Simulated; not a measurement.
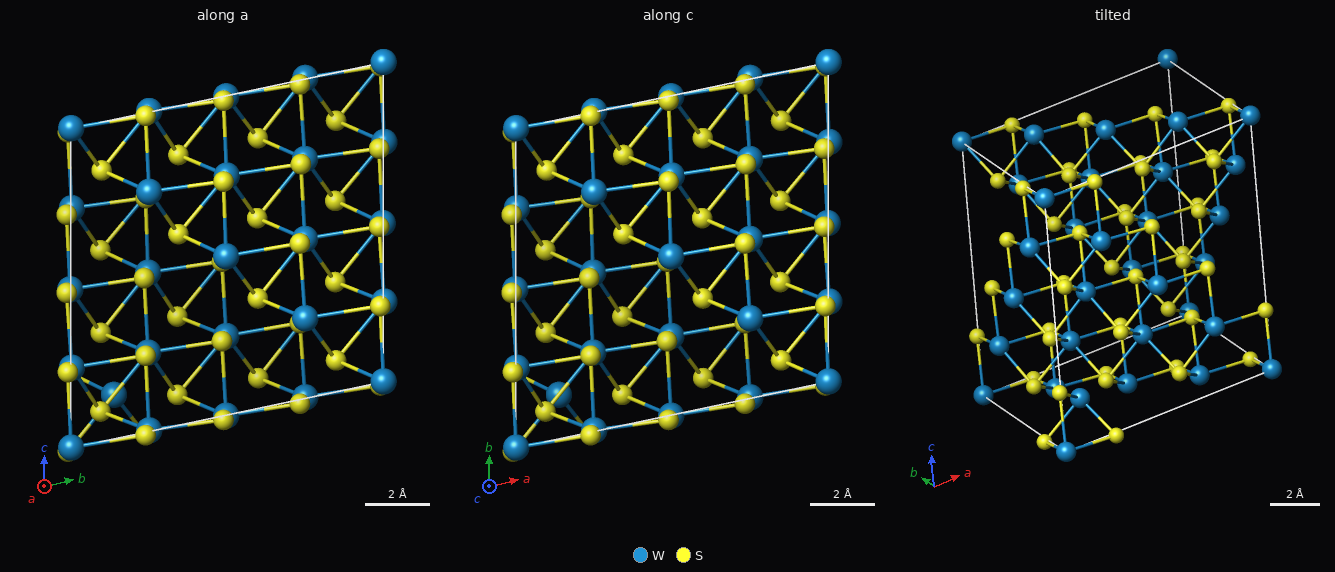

Figure: ball-and-stick view along the a axis, along the c axis and slightly off an axis. Lines trace the edges of the simulation cell. Cell: a = 10.491 Å, b = 10.491 Å, c = 10.491 Å, α = 74.85°, β = 74.85°, γ = 74.85°.

- Chemical formula W₁₇S₃₂.
- The structure has R3m (No. 160) symmetry and a rhombohedral (trigonal R) lattice.
- The cell comprises 1 formula unit: 17 W, 32 S.
- The numbers of neighbours within bonding distance are W 3 to 6 (mean 5.8) and S 3 to 4 (mean 3.1). Some metal-metal contacts may not be counted.
- The contacts within bonding distance build W17S32 layers parallel to (111).

Provenance: a structure listed in the Materials Project, repeated into a supercell with a point defect put in. The atoms were relaxed in a fixed cell with DFT PBE, scalar-relativistic, plane waves, PAW.

Time and hardware: the PBE relaxation behind this (49 atoms in its input) took 51 s of wall time on 4 threads of AMD EPYC 9R45 (Zen 5), with a peak memory of 2.8 GiB. The host was shared with other jobs. The program was a development build.
